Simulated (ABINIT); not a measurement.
Single-point calculation, with input and output: Ga$_{2}$O$_{3}$ (part 1 of 2)

The run: single-point calculation of Ga$_{2}$O$_{3}$ (P1, 10 atoms in the cell). Method and program: Kohn-Sham DFT of a periodic cell, BLYP, JTH PAW PBE v2.0, no spin polarisation (ABINIT 10.8.3).

The structure derives from an entry of the Crystallography Open Database.

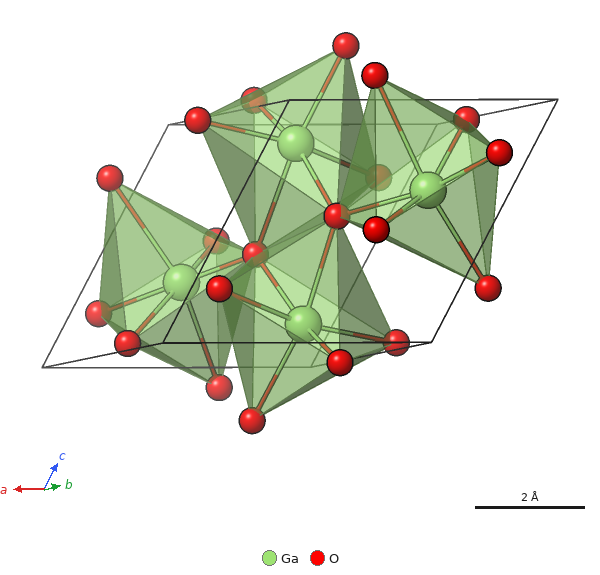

Fig. 1: The input geometry (polyhedral view of the cell of the calculation, set on other vectors, seen at an oblique angle; polyhedra are completed across the faces of the cell). An atom can appear more than once, as a periodic image.

Input file:
```
# Pseudopotentials
pp_dirpath "./"
pseudos "Ga.GGA_PBE-JTH.xml, O.GGA_PBE-JTH.xml"

# Structure
acell 9.9815759176 9.579169938 10.5044966952
rprim
     0.4899514207     0.2774449917     0.8264211287
    -0.4654071982     0.3041696614     0.8311900847
     0.0324766748    -0.6081169006     0.7931828924
ntypat 2
znucl 31 8
natom 10
typat 1 1 1 1 2 2 2 2 2 2
xred
     0.3197410000     0.3827600000     0.3460070000
     0.1470790000     0.1437790000     0.1345610000
     0.6519820000     0.6576980000     0.6329270000
     0.8522490000     0.8496980000     0.8651880000
     0.5545220000     0.9669820000     0.2462740000
     0.2576180000     0.5478490000     0.9428250000
     0.9466220000     0.2488290000     0.5470010000
     0.4566950000     0.0310480000     0.7559860000
     0.7580700000     0.4253820000     0.0739320000
     0.0811680000     0.7201610000     0.4402220000
chkprim 0
chksymtnons 0
tolsym 1.0e-6

# Plane-wave basis
ecut 23.0
pawecutdg 45.0
pawxcdev 0
pawovlp 30

# k points
kptopt 1
ngkpt 4 4 3
nshiftk 1
shiftk 0.0 0.0 0.0

# Exchange and correlation
ixc -106131

# Bands and occupations
nband 53
occopt 7
tsmear 0.1 eV

# SCF cycle
nstep 100
tolvrs 1.0e-9
boxcutmin 1.3

# Output
iomode 3
prtwf 0
prtden 0
prteig 0
prtebands 0
enunit 1
```

Launched with:
```bash
mpirun --bind-to none -np 4 abinit run.abi > log 2>&1
```

The program's output:
```
.Version 10.8.3 of ABINIT
 Symmetries : space group P1 (#  1); Bravais aP (primitive triclinic)
================================================================================
 Values of the parameters that define the memory need of the present run
     intxc =       0    ionmov =       0      iscf =      17    lmnmax =      18
     lnmax =       6     mgfft =      30  mpssoang =       3    mqgrid =    3001
     natom =      10  nloc_mem =       2    nspden =       1   nspinor =       1
    nsppol =       1      nsym =       1    n1xccc =       1    ntypat =       2
    occopt =       7   xclevel =       2
       mpw =        3728          nfft =       27000          nkpt =          26
Pmy_natom=         3
 PAW method is used; the additional fine FFT grid is defined by:
   mgfftf=        45    nfftf =     72000
================================================================================
================================================================================

--------------------------------------------------------------------------------
------------- Echo of variables that govern the present computation ------------
--------------------------------------------------------------------------------
 -outvars: echo values of preprocessed input variables --------
            acell      9.9815759176E+00  9.5791699380E+00  1.0504496695E+01 Bohr
              amu      6.97230000E+01  1.59994000E+01
        boxcutmin      1.30000000E+00
        bxctmindg      1.30000000E+00
          chkprim           0
      chksymtnons           0
             ecut      2.30000000E+01 Hartree
           enunit           1
              ixc     -106131
         kptrlatt        4    0    0      0    4    0      0    0    3
          kptrlen      3.15134901E+01
            natom          10
            nband          53
            ngfft          30      30      30
          ngfftdg          40      40      45
             nkpt          26
            nstep         100
             nsym           1
           ntypat           2
           occopt           7
        pawecutdg      4.50000000E+01 Hartree
          pawovlp      3.0000000000E+01
         pawxcdev           0
           prtden           0
        prtebands           0
           prteig           0
            prtwf           0
            rprim      4.8995142070E-01  2.7744499170E-01  8.2642112870E-01
                      -4.6540719820E-01  3.0416966140E-01  8.3119008470E-01
                       3.2476674800E-02 -6.0811690060E-01  7.9318289240E-01
          spgroup           1
           tolsym      1.00000000E-06
           tolvrs      1.00000000E-09
           tsmear      3.67493222E-03 Hartree
            typat      1  1  1  1  2  2  2  2  2  2
           useylm           1
           xangst     -1.3068697646E-02 -1.1089622424E-01  4.5340127099E+00
                       6.5721679672E-02 -1.7638112914E-02  1.8411119643E+00
                       2.4991695292E-01 -1.6998491802E-01  8.4077760178E+00
                       3.5716112307E-01 -3.6558910401E-01  1.1115004558E+01
                      -8.0176372593E-01  1.4710907384E+00  7.5806824426E+00
                      -4.5557134245E-01 -1.9648535767E+00  7.5898444657E+00
                       1.9615116360E+00 -7.8156188651E-02  7.5923596026E+00
                       1.2451264184E+00 -1.8383629801E+00  5.4575863529E+00
                       9.7162726790E-01  1.5168917362E+00  5.4273724100E+00
                      -1.4094629773E+00 -2.5877388595E-01  5.3295974375E+00
            xcart     -2.4696259373E-02 -2.0956349222E-01  8.5680422731E+00
                       1.2419597511E-01 -3.3331202786E-02  3.4791973798E+00
                       4.7227459524E-01 -3.2122494060E-01  1.5888394002E+01
                       6.7493670543E-01 -6.9086328120E-01  2.1004314503E+01
                      -1.5151138597E+00  2.7799586020E+00  1.4325413664E+01
                      -8.6090506804E-01 -3.7130351375E+00  1.4342727378E+01
                       3.7067197848E+00 -1.4769379159E-01  1.4347480298E+01
                       2.3529479230E+00 -3.4740025524E+00  1.0313343515E+01
                       1.8361094328E+00  2.8665099440E+00  1.0256247438E+01
                      -2.6634990117E+00 -4.8901177298E-01  1.0071479518E+01
             xred      3.1974100000E-01  3.8276000000E-01  3.4600700000E-01
                       1.4707900000E-01  1.4377900000E-01  1.3456100000E-01
                       6.5198200000E-01  6.5769800000E-01  6.3292700000E-01
                       8.5224900000E-01  8.4969800000E-01  8.6518800000E-01
                       5.5452200000E-01  9.6698200000E-01  2.4627400000E-01
                       2.5761800000E-01  5.4784900000E-01  9.4282500000E-01
                       9.4662200000E-01  2.4882900000E-01  5.4700100000E-01
                       4.5669500000E-01  3.1048000000E-02  7.5598600000E-01
                       7.5807000000E-01  4.2538200000E-01  7.3932000000E-02
                       8.1168000000E-02  7.2016100000E-01  4.4022200000E-01
            znucl       31.00000    8.00000

================================================================================

 chkinp: Checking input parameters for consistency.

================================================================================
== DATASET  1 ==================================================================

--- !DatasetInfo
iteration_state: {dtset: 1, }
dimensions: {natom: 10, nkpt: 26, mband: 53, nsppol: 1, nspinor: 1, nspden: 1, mpw: 3728, }
cutoff_energies: {ecut:  23.0, pawecutdg:  45.0, }
electrons: {nelect:   8.80000000E+01, charge:   0.00000000E+00, occopt:   7.00000000E+00, tsmear:   3.67493222E-03, }
meta: {optdriver: 0, ionmov: 0, optcell: 0, iscf: 17, paral_kgb: 0, }
...

 Real(R)+Recip(G) space primitive vectors, cartesian coordinates (Bohr,Bohr^-1):
 R(1)=  4.8904873  2.7693382  8.2489852  G(1)=  0.1066433  0.0565758  0.0390090
 R(2)= -4.4582146  2.9136929  7.9621111  G(2)= -0.1075371  0.0538384  0.0456798
 R(3)=  0.3411511 -6.3879620  8.3319871  G(3)= -0.0028176 -0.1074606  0.0377470
 Unit cell volume ucvol=  7.0457801E+02 bohr^3
 Angles (23,13,12)=  6.26644923E+01  5.98214662E+01  5.70930372E+01 degrees

 Coarse grid specifications (used for wave-functions):

 getcut: wavevector=  0.0000  0.0000  0.0000  ngfft=  30  30  30
         ecut(hartree)=     23.000   => boxcut(ratio)=   1.32324

 getcut : WARNING -
  Note that boxcut < 1.5; this usually means
  that the forces are being fairly strongly affected by the smallness of the FFT box.
  Be sure to test with larger ngfft(1:3) values.
  This situation might happen when optimizing the cell parameters.
  Your starting geometry might be crazy.
  See  .

 Fine grid specifications (used for densities):

 getcut: wavevector=  0.0000  0.0000  0.0000  ngfft=  40  40  45
         ecut(hartree)=     45.000   => boxcut(ratio)=   1.32797

 getcut : WARNING -
  Note that boxcut < 1.5; this usually means
  that the forces are being fairly strongly affected by the smallness of the FFT box.
  Be sure to test with larger ngfft(1:3) values.
  This situation might happen when optimizing the cell parameters.
  Your starting geometry might be crazy.
  See  .

--- Pseudopotential description ------------------------------------------------
- pspini: atom type   1  psp file is ./Ga.GGA_PBE-JTH.xml
 Pseudopotential format is: paw10
 basis_size (lnmax)=  6 (lmn_size= 18), orbitals=   0   0   1   1   2   2
 Spheres core radius: rc_sph= 2.10359248
 Shapefunction is BESSEL type: shapef(r,l)=aa(1,l)*jl(q(1,l)*r)+aa(2,l)*jl(q(2,l)*r)
 Radius for shape functions =  1.80829011
 Compensation charge density is not taken into account in XC energy/potential

- pspini: atom type   2  psp file is ./O.GGA_PBE-JTH.xml
 Pseudopotential format is: paw10
 basis_size (lnmax)=  4 (lmn_size=  8), orbitals=   0   0   1   1
 Spheres core radius: rc_sph= 1.41465230
 Shapefunction is SIN type: shapef(r)=[sin(pi*r/rshp)/(pi*r/rshp)]**2
 Radius for shape functions =  1.20231231
 Compensation charge density is not taken into account in XC energy/potential

   1.07380750E+04                                ecore*ucvol(ha*bohr**3)
--------------------------------------------------------------------------------

================================================================================

--- !BeginCycle
iteration_state: {dtset: 1, }
solver: {iscf: 17, nstep: 100, nline: 4, wfoptalg: 10, }
tolerances: {tolvrs: 1.00E-09, }
...

     iter   Etot(hartree)      deltaE(h)  residm     nres2
 ETOT  1  -412.05764000796    -4.121E+02 7.260E-01 4.531E+01
 ETOT  2  -413.26777952895    -1.210E+00 1.311E-02 1.867E+01
 ETOT  3  -413.20077679513     6.700E-02 4.545E-03 9.252E-01
 ETOT  4  -413.20238673566    -1.610E-03 2.728E-03 1.207E-01
 ETOT  5  -413.20157214548     8.146E-04 3.020E-03 1.110E-02
 ETOT  6  -413.20181562919    -2.435E-04 1.709E-03 5.528E-03
 ETOT  7  -413.20182766822    -1.204E-05 6.139E-04 1.073E-03
 ETOT  8  -413.20183870699    -1.104E-05 5.868E-04 5.136E-04
 ETOT  9  -413.20183873162    -2.462E-08 2.964E-04 6.657E-05
 ETOT 10  -413.20184032912    -1.598E-06 2.580E-04 4.733E-05
 ETOT 11  -413.20184113846    -8.093E-07 1.632E-04 4.469E-06
 ETOT 12  -413.20184126455    -1.261E-07 1.159E-04 3.268E-06
 ETOT 13  -413.20184133509    -7.054E-08 6.918E-05 1.094E-06
 ETOT 14  -413.20184135446    -1.937E-08 6.555E-05 1.210E-07
 ETOT 15  -413.20184136723    -1.277E-08 4.570E-05 6.633E-08
 ETOT 16  -413.20184136716     7.179E-11 4.320E-05 1.237E-08
 ETOT 17  -413.20184136712     3.786E-11 2.936E-05 7.110E-09
 ETOT 18  -413.20184136712    -1.648E-12 2.682E-05 2.671E-09
 ETOT 19  -413.20184136715    -2.763E-11 1.798E-05 2.194E-09
 ETOT 20  -413.20184136715     1.251E-12 1.606E-05 1.931E-09
 ETOT 21  -413.20184136713     1.683E-11 1.069E-05 8.595E-10

 At SCF step   21       nres2   =  8.59E-10 < tolvrs=  1.00E-09 =>converged.

 Cartesian components of stress tensor (hartree/bohr^3)
  sigma(1 1)= -6.07284690E-04  sigma(3 2)= -8.85853970E-05
  sigma(2 2)=  4.98368186E-04  sigma(3 1)=  4.00000646E-04
  sigma(3 3)= -7.08479876E-04  sigma(2 1)= -1.29532176E-04
```

Timing: the BLYP single point behind this (10 atoms in its input) took 1.9 min of wall time on 4 MPI ranks of Arm Neoverse V1. The host was shared with other jobs, which can slow a run.
